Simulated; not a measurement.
# Geometry relaxation, with input and output: SnTe

System: SnTe (Fm-3m, 2 atoms in the cell).
Method: DFT, PBE, plane-wave PAW, default files, scalar-relativistic, no spin polarisation.

The structure derives from an entry of the Crystallography Open Database.

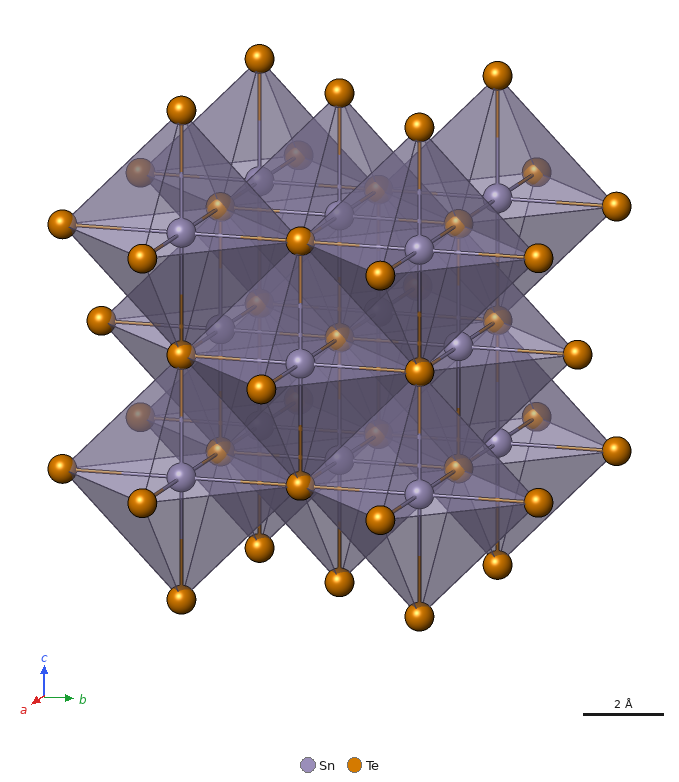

Fig. 1: The input geometry (polyhedral view of the cell 4 times as large as that of the calculation, set on its symmetry axes, seen slightly off an axis; polyhedra are completed across the faces of the cell).

Input file:
```yaml
crystal:
  lattice:
    - [0.0, 3.15085, 3.15085]
    - [3.15085, 0.0, 3.15085]
    - [3.15085, 3.15085, 0.0]
  atoms:
    - { symbol: Sn, position: [0.0, 0.0, 0.0] }
    - { symbol: Te, position: [0.5, 0.5, 0.5] }
kpoints:
  mp_grid: { grid: [8, 8, 8] }
scf:
  occupations: { method: fermi_dirac, width: 0.02 }
hamiltonian:
  xc: pbe
  pseudopotentials: { kind: paw }
output:
  forces: true
  stress: true
  populations: true
  efg: { quadrupole_moments_barn: { Sn: -0.132 }, contact_densities: true }
  write_density: true
  write_potential: true
  elf: true
  volumetric_format: npy
relax:
  f_tol: 0.02
  max_steps: 60
```

Run on 1 thread of an x86-64 CPU, shared host.

Launched with:
```bash
dft run input.yaml --threads 1 --pin off --max-ram 3072MiB --backend cpu --events-out ev --progress --plain --runs-dir out
```

Log:
```
Warning: output.stress: scf.convergence.dr2_threshold = 1e-7 eV (the SCF's general default) is looser than the 2e-10 eV advised for a printed stress (1e-10 eV for each atom of the cell: 2). What an SCF threshold leaves in a stress goes as its square root, and in the free energy as the threshold itself, and one threshold admits the most on a small cell: of the crystals measured, under no hybrid functional and no lock of the moments, on runs that ended without the residual-converged pass, on stresses that held no estimate of that error, the worst erred by over 100 MPa in a component at 1e-7 eV an atom and by under 5 at 1e-10. Every solve of this run answers to scf.convergence.dr2_threshold, and the tensor of one is reported: a single SCF on the reported geometry and on this run's grids (its basis.xc_grid and basis.ecutrho_ratio typed), with scf.convergence.dr2_threshold at 2e-10 eV or tighter, prints it and tightens no other solve. Else set scf.convergence.dr2_threshold to 2e-10 eV or tighter. The threshold is an SCF's pass mark: one that does not reach it within its budget of iterations ends unconverged, or closes short of it on a stop that the run arms, and scf.convergence.dr2_threshold's page says what that costs each kind of run
Sn, Te: output.efg is read without spin–orbit coupling, which moves field gradients at and beside such atoms by some per cent and up to a factor of two; PAW files take it under magnetization.noncollinear and magnetization.spin_orbit
Engine: dft, x86_64-unknown-linux-gnu
Pseudopotentials: kind: paw
Pseudopotential: Sn, paw, valence charge 14, recommended cutoff 420 eV (normal), Sn.paw
Pseudopotential: Te, paw, valence charge 16, recommended cutoff 420 eV (normal), Te.paw
Functional definition: PBE
  parameter kappa = 0.804
  parameter beta = 0.06672455060314922
  exchange = pbe_x(kappa = kappa, mu = beta*pi^2/3)
  correlation = pbe_c(beta = beta)
Crystal: 2 atoms, lattice volume = 62.562 Å³
Basis set: ecut = 420 eV, 1243 PW (Γ), exchange–correlation on 60×60×60 points (8 copies of the dense FFT grid, shifted against one another)
Bands: 19, of which v1, the nominal top of the filled ones, is band 15 counted from 1 (14 counted from 0)
Symmetry: 48 space group operations
Space group: Fm-3m (ITA 225), of the structure as read, at distance tolerance 4.0e-5 Å
k-points: 29 of 512
Non-local potential: Sn, projectors of the file, l = 0: 2, l = 1: 2, l = 2: 2, l = 3: 2
Non-local potential: Te, projectors of the file, l = 0: 2, l = 1: 2, l = 2: 2, l = 3: 2
PAW form: soft (Blöchl's): semilocal exchange-correlation on the pseudo side does not see the compensation charge
PAW one-centre angular grid: Sn, 590 points (default); XC on 64 Gauss nodes
PAW one-centre angular grid: Te, 590 points (default); XC on 64 Gauss nodes
Initial density: superposition of atomic densities (neutral atoms: chi_scale 0, normalization atom), corrected by the library's trained network
Initial wavefunctions: pseudopotential atomic-orbital guess
Functional: x = pbe(κ = 0.804, μ = 0.2195149727645171), c = pbe(β = 0.06672455060314922)
SCF iter   1: F=—  HF=-13004.724191 eV  |F-HF|=—  |Δ(HF+E_count)|=         —  Δρ=6.31e-4  dr2=2.79e-4  ethr=1.77e-3  ⟨swp⟩=6.5  Hψ=2942  notcnv=0
preconditioner: auto → none  [insulator: Δε(μ)=0.094 eV  Ē_g=8.672 eV  σ=0.020 eV  W_gap=0.83  n_scr=14 (ndim 8)  ℏωp=14.8 eV  f_vac=0.009  D(μ)=0.12/eV (n_scr^D=0)  ε∞_Penn≈3.9]
SCF iter   2: F=—  HF=-13004.722602 eV  |F-HF|=—  |Δ(HF+E_count)|=   1.59e-3  Δρ=4.09e-4  dr2=8.88e-5  ethr=9.30e-7  ⟨swp⟩=3.1  Hψ=1330  notcnv=0
SCF iter   3: F=—  HF=-13004.722619 eV  |F-HF|=—  |Δ(HF+E_count)|=   1.69e-5  Δρ=1.46e-4  dr2=1.08e-5  ethr=2.96e-7  ⟨swp⟩=2.0  Hψ=853  notcnv=0
SCF iter   4: F=—  HF=-13004.722637 eV  |F-HF|=—  |Δ(HF+E_count)|=   1.75e-5  Δρ=4.90e-5  dr2=1.32e-6  ethr=3.59e-8  ⟨swp⟩=3.0  Hψ=992  notcnv=0
SCF iter   5: F=—  HF=-13004.722636 eV  |F-HF|=—  |Δ(HF+E_count)|=   3.55e-7  Δρ=1.48e-5  dr2=1.15e-7  ethr=4.39e-9  ⟨swp⟩=2.0  Hψ=986  notcnv=0
SCF iter   6: F=-13004.722636 eV  HF=-13004.722636 eV  |F-HF|=1.71e-9  |Δ(HF+E_count)|=   6.04e-8  Δρ=1.67e-6  dr2=1.61e-9  ethr=3.33e-10  ⟨swp⟩=9.1  Hψ=3499  notcnv=0
SCF 1 converged in 6 iterations: F = -13004.722636 eV  dr2 = 1.61e-9
  greatest PAW one-centre occupation: 0.998 electrons in one spin orbital (limit 2), on the Te atom at site 1 (counted from 0), in its partial waves of l = 2
relax step   1: F+E_penalty+E_count = -13004.72263631 eV  Δ(F+E_penalty+E_count) = +0.000e0 eV  max|allowed force component| = 1.650e-29 eV/Å  Δτ_max = 0.0000 Å  (6 SCF iters, accepted)
NSCF: frozen V_eff on 29 k-points
the band table was solved once a step of the walk had ended and its energy, with any forces and stress, was formed, with the checks that follow a solve (2883 applications of the Hamiltonian). They found nothing against the state; the energy, forces and stress were not computed again (output.eigenvalues in the input reference)
SCF converged after 6 iterations
Free energy (F): -13004.722636 eV
Harris-Foulkes:  -13004.722636 eV  (|F-HF|=1.71e-9)
Internal energy: -13004.722456 eV  (E = F + TS)
E sigma→0 (E₀):  -13004.722546 eV
Entropy (-TS):   -0.000180 eV (-0.090 meV/atom)
Fermi energy:    9.749104 eV
--- Per-component energies (eV) ---
  E_band       = -353.463403
  E_kinetic    = 366.204104
  E_local      = -2152.701023  (includes V_loc(G=0)·N_el)
  E_nonlocal   = -343.009482
  E_hartree    = 1353.681650
  E_xc         = -507.803137
  E_vxc        = -201.056266  (∫ρ·V_xc dr)
  E_paw        = -8795.603885  (= ΣΔE_a)
  E_vpaw       = -730.266606  (= ΣTr[D̂ρ^β])
  E_aug_tail   = -0.000158  (compensation charges beyond the density's cutoff)
  E_ewald      = -2925.490525
  E_smearing   = -0.000180  (= −TS)
  E_closure    = 0.000000  (closes the sum)
  Σ components = -13004.722636   (vs F -13004.722636, Δ=0.00e0)
--- Forces (eV/Å), atoms counted from 1 ---
  atom   1  Sn    -0.00000000     0.00000000     0.00000000
  atom   2  Te     0.00000000     0.00000000     0.00000000
  max |Σ_I F_I| component: 2.80e-29 eV/Å
--- Stress (GPa, compression-positive) ---
        2.298120       0.000000       0.000000
        0.000000       2.298120       0.000000
        0.000000       0.000000       2.298120
  P = ⅓ Tr σ = 2.2981 GPa (22.981 kbar)
--- PAW observables at the nuclei: V_zz in 10²¹ V/m², potentials from the cell's mean, atoms counted from 1 ---
  atom   1  Sn V_zz =    -0.000000   η = 0.0000   by run symmetry: forbidden   C_q = +0.0000 MHz
            electrostatic potential = -8172.418575 V   contact ρ = 1236472.970181 e/Å³
  atom   2  Te V_zz =    +0.000000   η = 0.0000   by run symmetry: forbidden
            electrostatic potential = -8648.635333 V   contact ρ = 1468742.556669 e/Å³
--- Band table (eV; the first three rows and the last of 29) ---
  k-point 0: bands = ["-27.3801", "-27.3801", "-27.3761", "-27.3761", "-27.3761", "-12.2228", "-12.2228", "-12.2181", "-12.2181", "-12.2181", "-3.1182", "5.0078", "7.5434", "7.5434", "7.5434", "13.0396", "13.0396", "13.0396", "14.4618"]
  k-point 1: bands = ["-27.3801", "-27.3801", "-27.3761", "-27.3760", "-27.3760", "-12.2236", "-12.2236", "-12.2179", "-12.2173", "-12.2173", "-2.9867", "4.2965", "7.5664", "7.5664", "8.0432", "12.3611", "12.3611", "12.3940", "14.3989"]
  k-point 2: bands = ["-27.3800", "-27.3800", "-27.3760", "-27.3758", "-27.3758", "-12.2258", "-12.2258", "-12.2174", "-12.2148", "-12.2148", "-2.6166", "3.0161", "7.6494", "7.6494", "8.7387", "11.2617", "11.2617", "11.3318", "14.8274"]
  k-point 28: bands = ["-27.3803", "-27.3796", "-27.3757", "-27.3757", "-27.3749", "-12.2354", "-12.2236", "-12.2149", "-12.2149", "-12.2074", "-1.4478", "2.3182", "4.8593", "4.8593", "8.8652", "10.5383", "14.3168", "14.3168", "15.7586"]
--- Relaxed structure (1 steps of the walk, 1 accepted, 0 SCFs on fresh bases) ---
  F+E_penalty+E_count = -13004.72263631 eV   max|allowed force component| = 1.650e-29 eV/Å
  atoms:
    - { symbol: Sn, position: [0.0, 0.0, 0.0] }
    - { symbol: Te, position: [0.5, 0.5, 0.5] }
--- Löwdin populations: 2 sites ---
  site symbol       q [e]
     0     Sn     13.8737
     1     Te     16.0629
  spilling = 0.002114 (of n_electrons = 30.000000)
```

File populations.tsv:
```
# site	symbol	l	j	q
# orbitals = lowdin
# n_electrons = 30.000000
# spilling = 0.002114
0	Sn	0_5S	-	1.878633
0	Sn	1_5P	-	1.996558
0	Sn	2_4D	-	9.998470
1	Te	0_5S	-	1.794280
1	Te	1_5P	-	4.270490
1	Te	2_4D	-	9.998138
```

File rho_z.tsv:
```
# z_ang	rho[e/angstrom^3]
# format = dft-planar-average/11
# lattice	0.000000000	3.150850000	3.150850000
# lattice	3.150850000	0.000000000	3.150850000
# lattice	3.150850000	3.150850000	0.000000000
# sites	2
# site	50	0.000000000	0.000000000	0.000000000
# site	52	3.150850000	3.150850000	3.150850000
0.000000	7.790410e-1
0.148532	7.379269e-1
0.297065	6.315370e-1
0.445597	4.990031e-1
0.594130	3.784759e-1
0.742662	2.909511e-1
0.891195	2.397085e-1
1.039727	2.183178e-1
1.188260	2.189334e-1
1.336792	2.440356e-1
1.485325	3.085982e-1
1.633857	4.228841e-1
1.782390	5.758253e-1
1.930922	7.340305e-1
2.079455	8.538124e-1
2.227987	8.985242e-1
2.376520	8.538124e-1
2.525052	7.340305e-1
2.673585	5.758253e-1
2.822117	4.228841e-1
2.970650	3.085982e-1
3.119182	2.440356e-1
3.267715	2.189334e-1
3.416247	2.183178e-1
3.564780	2.397085e-1
3.713312	2.909511e-1
3.861845	3.784759e-1
4.010377	4.990031e-1
4.158910	6.315370e-1
4.307442	7.379269e-1
```

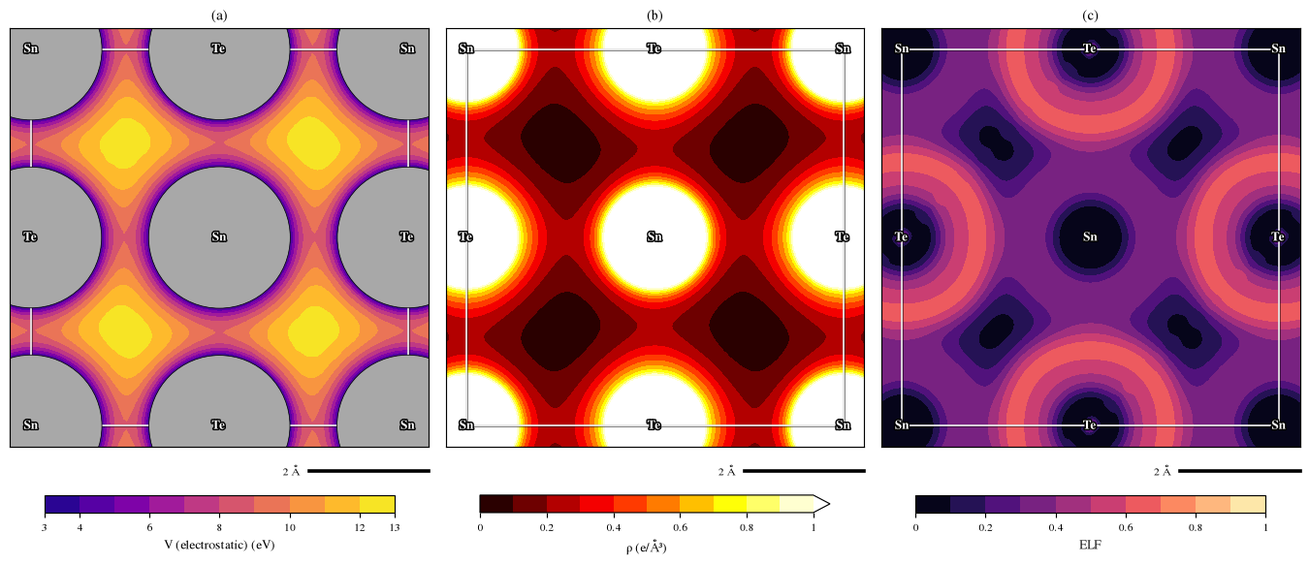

Fig. 2: (a) electrostatic potential (local pseudopotential plus Hartree) felt by an electron; (b) valence charge density (pseudo); (c) ELF on the (001) plane of the conventional cell. Grey discs, where drawn, cover atomic cores. Atoms in the plane: Sn and Te. Sn–Te (3.15 Å): ρ at the midpoint is about 0.22 e/Å³; the ELF peaks at about 0.65 in the valence shell of Te, 1.3 Å from its nucleus, and drops to about 0.30 between the two atoms. Away from the nuclei the density in this plane falls to 0.05 e/Å³ at its lowest. Outside the cores the potential energy rises away from the atoms and is highest about 2.1 Å from the nearest atoms; outside the discs it spans about 9 eV, and its zero is arbitrary. The plotted fields are those of the smooth pseudo-waves, so they aren't physical inside the PAW spheres.

Key numbers:

```json
{"quantity": "outcome", "value": "converged"}
{"quantity": "space group (tolerance 0.01 Å)", "value": "Fm-3m (225)"}
{"quantity": "electrons treated", "value": "30"}
{"quantity": "free energy", "value": "−13004.7226 eV"}
{"quantity": "Fermi energy", "value": "9.749 eV"}
{"quantity": "pressure", "value": "2.30 GPa"}
{"quantity": "final volume", "value": "62.56 Å³"}
{"quantity": "field gradient V_zz (10²¹ V/m²)", "value": "zero at all sites"}
{"quantity": "largest force (length of the vector)", "value": "under 0.001 eV/Å"}
{"quantity": "wall time", "value": "8 s"}
{"quantity": "peak memory", "value": "0.48 GiB"}
```

Notes:

The input already met the tolerances, so nothing moved. The program warns: the field gradients leave out spin–orbit coupling; the SCF threshold is looser than advised for the printed stress.

Notes:

The program warns: the field gradients leave out spin–orbit coupling; the SCF threshold is looser than advised for the printed stress.
